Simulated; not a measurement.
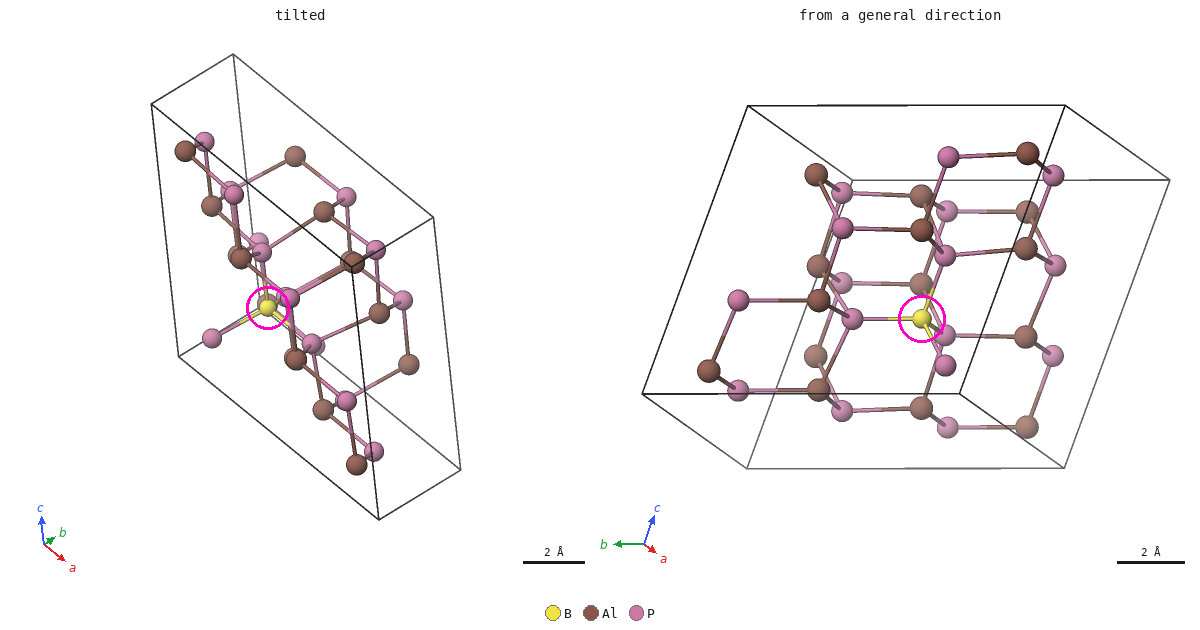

View slightly off an axis and from a general direction, drawn as a ball-and-stick model. The edges of the supercell are marked. The host is AlP, in a cell of 32 sites, and the cell is neutral. A ring marks the defect's site.

Identify the point defect.

Boron on an aluminium site (a substitutional impurity). It is bonded to four P in a tetrahedral arrangement at about 2.1 Å.

The atoms were relaxed in the host's cell with DFT PBE, scalar-relativistic, plane waves, PAW.

Time and hardware: the PBE relaxation behind this (32 atoms in its input) took 17 s of wall time on 4 threads of AMD EPYC 9R45 (Zen 5), with a peak memory of 1.5 GiB. The machine was shared, and the program was a development build.
